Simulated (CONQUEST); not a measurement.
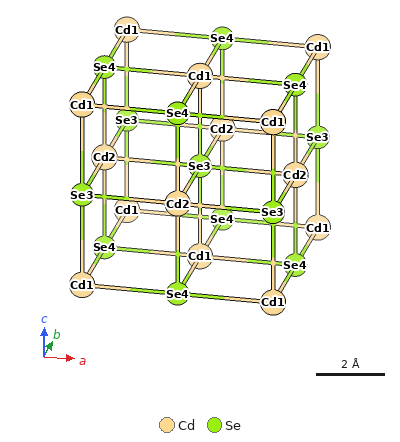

*The starting structure (ball-and-stick view of the cell 2 times as large as that of the calculation, set on its symmetry axes, seen at an oblique angle; atoms are numbered from 1 in the order of the input).*

Near neighbours in the crystal (not all of them lie inside the picture): Cd has 6 Se at 2.91 Å; Se has 6 Cd at 2.91 Å.

## CdSe: geometry relaxation (part 1 of 2)

System: CdSe (Fm-3m, 4 atoms in the cell).
Method: Kohn-Sham DFT of a periodic cell, PBEsol, PseudoDojo NC PBEsol, no spin polarisation (CONQUEST 1.3).

The structure derives from a Materials Project entry. It belongs to a series of runs on one base structure; here: volume scaled by 1.04.

What the program printed:
```
Simulation cell dimensions:     4.1179 A  x     4.1179 A  x     5.8236 A

      Atomic coordinates (A )
         Atom         X         Y         Z  Species
            1    0.0000    0.0000    0.0000        1
            2    3.8908    3.8908    5.5025        1
            3    0.0000    0.0000    5.5025        2
            4    3.8908    3.8908    0.0000        2

         Monkhorst-Pack mesh:   4 x   4 x   3 gamma-centred
        This calculation includes non-local pseudopotentials,
         with a maximum core radius of      6.68472097

    Job title: CdSe
    Job to be run: Combined CG atomic and cell relaxation

    Ground state search:
      Support functions represented with PAO basis
      1:1 PAO to SF mapping
      Non-spin-polarised electrons
      Solving for the K matrix using diagonalisation
      Using order  1 Methfessel-Paxton smearing

    Integration grid size:     32 x   32 x   48

    Integration grid spacing:  0.129 A  x 0.129 A  x 0.121 A

    Number of species:  2
    --------------------------------------------------------
    |   #  mass (au)  Charge (e)  SF Rad (A )  NSF  Label  |
    --------------------------------------------------------
    |   1    112.410      20.000        3.732   13  Cd     |
    |   2     78.960      16.000        3.603   14  Se     |
    --------------------------------------------------------
          SCF tolerance:                 0.00000100
          SCF iterations:               100

    LibXC version:  6. 2. 2
    Using the GGA functional Perdew, Burke & Ernzerhof SOL
    Using the GGA functional Perdew, Burke & Ernzerhof SOL

           radial cut-off to be used is taken to be max PAO cut-off radius for this species:    6.684721

           greatest ang. mom. for making density from PAOs:  2

           radial cut-off to be used is taken to be max PAO cut-off radius for this species:    6.366323

           greatest ang. mom. for making density from PAOs:  2
    Minimum blocs/proc is      768. Maximum blocs/proc is      768
    set_atom_dens: In set_atomic_density, electrons :      72.000000000000
 matrix_size & matrix_size_padH =           54          54

    Screened ion int: energy:    -475.544966645014 Ha

    full_cg_run: starting relaxation with safemin line minimisation
    full_cg_run: tolerance:   0.0010Ha/A  maximum steps:   25
      PulayMixSC: Starting Pulay mixing, A_up =  0.500 A_dn =  0.500
      PulayMixSC: Spin non-polarised calculation.
          Harris-Foulkes Energy            :      -592.681697129403119 Ha
          Free Energy (E-TS)               :      -592.681317889888305 Ha
      PulayMixSC: Pulay iteration     1 residual:              0.12962E-02
          Harris-Foulkes Energy            :      -592.648741900021832 Ha
          Free Energy (E-TS)               :      -592.648913045782251 Ha
      PulayMixSC: Pulay iteration     2 residual:              0.34378E-03
          Harris-Foulkes Energy            :      -592.647389169836060 Ha
          Free Energy (E-TS)               :      -592.647547759917529 Ha
      PulayMixSC: Pulay iteration     3 residual:              0.15451E-03
          Harris-Foulkes Energy            :      -592.647113894530776 Ha
          Free Energy (E-TS)               :      -592.647289359194474 Ha
      PulayMixSC: Pulay iteration     4 residual:              0.18766E-04
          Harris-Foulkes Energy            :      -592.647111523770832 Ha
          Free Energy (E-TS)               :      -592.647287196550906 Ha
      PulayMixSC: Pulay iteration     5 residual:              0.24488E-05
          Harris-Foulkes Energy            :      -592.647112287798564 Ha
          Free Energy (E-TS)               :      -592.647287412041578 Ha
      PulayMixSC: Pulay iteration     6 residual:              0.54644E-06
      PulayMixSC: Reached SCF tolerance of  0.54644E-06 after      6 iterations
      | Number of electrons      =        72.000082
      | GS Energy with kT -> 0   =      -592.647229037293982 Ha
      | Free Energy as E-TS      =      -592.647287412041578 Ha
      |* Harris-Foulkes energy   =      -592.647112287798564 Ha
      |* DFT total energy        =      -592.647112286252423 Ha

      force: Forces on atoms (Ha/A )
      force:  Atom   X              Y              Z
      force:     1   0.0000000000   0.0000000000  -0.0000000000
      force:     2  -0.0000000000  -0.0000000000   0.0000000000
      force:     3  -0.0000000000   0.0000000000  -0.0000000000
      force:     4  -0.0000000000  -0.0000000000   0.0000000000

      force: Maximum force :        0.00000000(Ha/A ) on atom         1 in z direction
      force: Force Residual:        0.00000000 Ha/A
      force: Total stress:          3.23209795     3.23209795     4.24686174 GPa
      force: Average pressure:     -3.57035255 GPa

      get_E_and_F: Change in energy during last step of electronic optimisation: -0.76403E-06

    GeomOpt - Iter:    0 MaxF:   0.00000000 Ha/A  H:    -592.64711229 Ha MaxS:   4.24686174 GPa

WARNING:  Maximum force below threshold; consider only optimising cell

      safemin_full: seeking bracketing triplet of points

      PulayMixSC: Starting Pulay mixing, A_up =  0.500 A_dn =  0.500
      PulayMixSC: Spin non-polarised calculation.
          Harris-Foulkes Energy            :      -592.649903576271527 Ha
          Free Energy (E-TS)               :      -592.649949017788231 Ha
      PulayMixSC: Pulay iteration     1 residual:              0.10764E-03
          Harris-Foulkes Energy            :      -592.649754753802654 Ha
          Free Energy (E-TS)               :      -592.649795518298788 Ha
      PulayMixSC: Pulay iteration     2 residual:              0.39833E-04
          Harris-Foulkes Energy            :      -592.649735913963241 Ha
          Free Energy (E-TS)               :      -592.649773121209023 Ha
      PulayMixSC: Pulay iteration     3 residual:              0.30439E-05
          Harris-Foulkes Energy            :      -592.649736366706293 Ha
          Free Energy (E-TS)               :      -592.649773355445177 Ha
      PulayMixSC: Pulay iteration     4 residual:              0.83711E-06
      PulayMixSC: Reached SCF tolerance of  0.83711E-06 after      4 iterations
      | Number of electrons      =        72.000023
      | GS Energy with kT -> 0   =      -592.649761025865587 Ha
      | Free Energy as E-TS      =      -592.649773355445177 Ha
      |* Harris-Foulkes energy   =      -592.649736366706293 Ha
      |* DFT total energy        =      -592.649736369217635 Ha
      get_E_and_F: Change in energy during last step of electronic optimisation: -0.45274E-06
      PulayMixSC: Starting Pulay mixing, A_up =  0.500 A_dn =  0.500
      PulayMixSC: Spin non-polarised calculation.
          Harris-Foulkes Energy            :      -592.649311322489098 Ha
          Free Energy (E-TS)               :      -592.649361497306813 Ha
[... 214 further cycles ...]
      PulayMixSC: Pulay iteration     2 residual:              0.84060E-06
      PulayMixSC: Reached SCF tolerance of  0.84060E-06 after      2 iterations
      | Number of electrons      =        72.000021
      | GS Energy with kT -> 0   =      -592.649988844461973 Ha
      | Free Energy as E-TS      =      -592.650009039120391 Ha
      |* Harris-Foulkes energy   =      -592.649948455145250 Ha
      |* DFT total energy        =      -592.649948440152457 Ha
      get_E_and_F: Change in energy during last step of electronic optimisation:  0.78348E-07
      PulayMixSC: Starting Pulay mixing, A_up =  0.500 A_dn =  0.500
      PulayMixSC: Spin non-polarised calculation.
          Harris-Foulkes Energy            :      -592.649950229023830 Ha
          Free Energy (E-TS)               :      -592.650010698502683 Ha
      PulayMixSC: Pulay iteration     1 residual:              0.19024E-05
          Harris-Foulkes Energy            :      -592.649950628306669 Ha
          Free Energy (E-TS)               :      -592.650010990493229 Ha
      PulayMixSC: Pulay iteration     2 residual:              0.44933E-05
          Harris-Foulkes Energy            :      -592.649950351239909 Ha
          Free Energy (E-TS)               :      -592.650010849471641 Ha
      PulayMixSC: Pulay iteration     3 residual:              0.40974E-06
      PulayMixSC: Reached SCF tolerance of  0.40974E-06 after      3 iterations
      | Number of electrons      =        72.000024
      | GS Energy with kT -> 0   =      -592.649990683394435 Ha
      | Free Energy as E-TS      =      -592.650010849471641 Ha
      |* Harris-Foulkes energy   =      -592.649950351239909 Ha
      |* DFT total energy        =      -592.649950343466344 Ha
      get_E_and_F: Change in energy during last step of electronic optimisation:  0.27707E-06

WARNING: Electronic structure dE is similar to atom movement dE; increase tolerance      0.000000277067     -0.000000075022

      PulayMixSC: Starting Pulay mixing, A_up =  0.500 A_dn =  0.500
      PulayMixSC: Spin non-polarised calculation.
          Harris-Foulkes Energy            :      -592.649948191895191 Ha
          Free Energy (E-TS)               :      -592.650008824352426 Ha
      PulayMixSC: Pulay iteration     1 residual:              0.16813E-05
          Harris-Foulkes Energy            :      -592.649948530015308 Ha
          Free Energy (E-TS)               :      -592.650009054632733 Ha
      PulayMixSC: Pulay iteration     2 residual:              0.38302E-05
          Harris-Foulkes Energy            :      -592.649948530523034 Ha
          Free Energy (E-TS)               :      -592.650009147149945 Ha
      PulayMixSC: Pulay iteration     3 residual:              0.38476E-06
      PulayMixSC: Reached SCF tolerance of  0.38476E-06 after      3 iterations
      | Number of electrons      =        72.000023
      | GS Energy with kT -> 0   =      -592.649988941607603 Ha
      | Free Energy as E-TS      =      -592.650009147149945 Ha
      |* Harris-Foulkes energy   =      -592.649948530523034 Ha
      |* DFT total energy        =      -592.649948525872105 Ha
      get_E_and_F: Change in energy during last step of electronic optimisation: -0.50773E-09

      safemin_full: Interpolating minimum

      PulayMixSC: Starting Pulay mixing, A_up =  0.500 A_dn =  0.500
      PulayMixSC: Spin non-polarised calculation.
          Harris-Foulkes Energy            :      -592.649950710288863 Ha
          Free Energy (E-TS)               :      -592.650011114305244 Ha
      PulayMixSC: Pulay iteration     1 residual:              0.17885E-05
          Harris-Foulkes Energy            :      -592.649950876210028 Ha
          Free Energy (E-TS)               :      -592.650011239311084 Ha
      PulayMixSC: Pulay iteration     2 residual:              0.34083E-05
          Harris-Foulkes Energy            :      -592.649950630406579 Ha
          Free Energy (E-TS)               :      -592.650011072653001 Ha
      PulayMixSC: Pulay iteration     3 residual:              0.66768E-06
      PulayMixSC: Reached SCF tolerance of  0.66768E-06 after      3 iterations
      | Number of electrons      =        72.000025
      | GS Energy with kT -> 0   =      -592.649990925237489 Ha
      | Free Energy as E-TS      =      -592.650011072653001 Ha
      |* Harris-Foulkes energy   =      -592.649950630406579 Ha
      |* DFT total energy        =      -592.649950608080871 Ha

      force: Forces on atoms (Ha/A )
      force:  Atom   X              Y              Z
      force:     1   0.0000688356  -0.0000000222  -0.0004650253
      force:     2   0.0001504458   0.0000000434   0.0004699868
      force:     3  -0.0004667270  -0.0000000731  -0.0007411015
      force:     4  -0.0005145537  -0.0000000137   0.0007406835

      force: Maximum force :        0.00074110(Ha/A ) on atom         3 in z direction
      force: Force Residual:        0.00071501 Ha/A
      force: Total stress:          0.11700744     0.12594619    -0.17711939 GPa
      force: Average pressure:     -0.02194475 GPa

      get_E_and_F: Change in energy during last step of electronic optimisation:  0.24580E-06

WARNING: Electronic structure dE is similar to atom movement dE; increase tolerance      0.000000245803     -0.000000354189

      safemin_full: exit after    3 iterations with enthalpy     -592.6499506304 Ha

      Simulation cell dimensions:     4.0405 A  x     4.0405 A  x     5.6508 A

      Atomic coordinates (A )
         Atom         X         Y         Z  Species
            1    7.6352   -0.0000   10.6747        1
            2    3.8175    3.8177    5.3431        1
            3    7.6354   -0.0000    5.3391        2
            4    3.8177    3.8177    0.0002        2

    GeomOpt - Iter:   11 MaxF:   0.00074110 Ha/A  H:    -592.64995063 Ha MaxS:   0.17711939 GPa/
    Force Residual:              0.00071501 Ha/A
    Maximum force:               0.00074110 Ha/A
    Force tolerance:             0.00188973 Ha/A
    Maximum stress:              0.17711939 GPa
    Stress tolerance:            0.20000000 GPa
    Change in stress:            0.01254417 GPa
    Enthalpy change:            -0.00000035 Ha
    Enthalpy tolerance:          0.00001000 Ha

    GeomOpt converged in   11 iterations
    full_cg_run: Maximum stress below threshold:            0.17711939 GPa
    full_cg_run: Maximum force below threshold:             0.00074110 Ha/A

    BIBLIOGRAPHY: Please consider citing the following references in the conquest.bib file

    CONQUEST:         Bowler2002pt, Miyazaki2004, Nakata2020
    Basis:            Bowler2019
    DM:               Bowler:2006xr
    Pseudopotentials: Hamann2013, Bowler2019
    Cell optimisation:Pfrommer1997
    XC references from LibXC:

    Warnings written to file Conquest_warnings; please check
```

File coords.dat:
```
    4.1178753360     0.0000000000     0.0000000000
    0.0000000000     4.1178753360     0.0000000000
    0.0000000000     0.0000000000     5.8235551480
4
  0.0000000000   0.0000000000   0.0000000000 1 T T T
  2.0589376680   2.0589376680   2.9117775740 1 T T T
  0.0000000000   0.0000000000   2.9117775740 2 T T T
  2.0589376680   2.0589376680   0.0000000000 2 T T T
```
